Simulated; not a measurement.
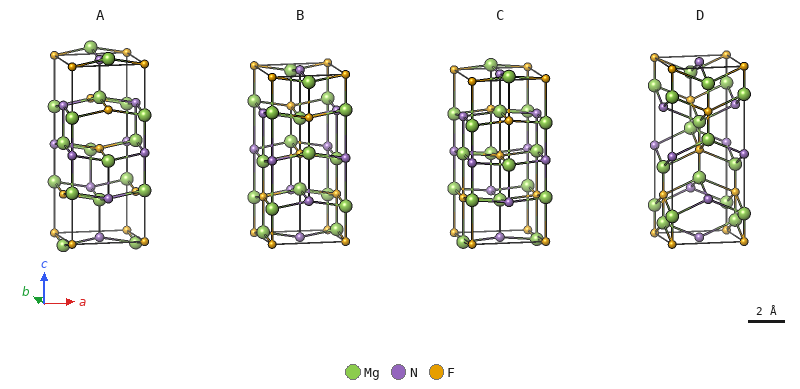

4 geometries from one relaxation of crystalline Mg2NF (set up in I4_1/amd) (coarse preliminary run), in shuffled order. The picture is a ball-and-stick view of the conventional cell (2 times the calculation's cell), seen slightly off an axis. Lengths and directions refer to the drawn axes.

Level of theory: DFT PBE, scalar-relativistic, plane waves, PAW. (plane-wave cutoff 420 eV; k-point mesh 6 × 6 × 6; occupations gaussian; smearing width 0.1 eV; no spin polarisation; cell and atoms relaxed; force threshold 0.05 eV/Å; at most 80 steps)

### Order the frames from highest to lowest energy.

D, B, C, A. They are steps 0, 3, 6, 11, at +2003 meV per atom, +585 meV per atom, +39.0 meV per atom relative to the last. After 10 accepted moves (11 points after the start) the energy has fallen by 2003 meV per atom. The largest force component goes from 11 to 0.00083 eV/Å. Pressure: 37.08 GPa at the start and 0.20 GPa at the end. The SCF was repeated once at an unchanged geometry on a basis and grid sized afresh for the cell, which shifted the energy by 1.0 meV per atom at most. The largest moves relative to the cell, 1.31 Å, are those of Mg atoms. N and F stay in place. Cell: a = b 4.186 → 4.217 Å (+0.7 %), c 10.042 → 10.167 Å (+1.2 %). Volume +2.7 %. Some distances before and after: Mg–Mg 4.808 → 2.752 Å, Mg–Mg 2.205 → 3.928 Å, F–Mg 1.602 → 2.928 Å, Mg–N 3.419 → 2.155 Å. New near contacts form: Mg–N (3.42 → 2.16 Å). Near contacts open: F–Mg (1.60 → 2.93 Å). Among the angles between lasting bonds that change: N–Mg–N 133.1° → 159.2°, Mg–F–Mg 133.1° → 159.2°, F–Mg–F 133.1° → 159.2°. The space group stays I4_1/amd (No. 141).

The PBE cell relaxation behind this (8 atoms in its input) needed 17 s of wall time on 4 threads of Intel Xeon Platinum 8375C (Ice Lake), with a peak memory of 0.53 GiB. Command: `dft run input.yaml --threads 4 --pin off --max-ram 9216MiB --backend cpu --events-out ev --progress --plain --runs-dir out`. The host was shared, so the time is rough. The program was a development build.
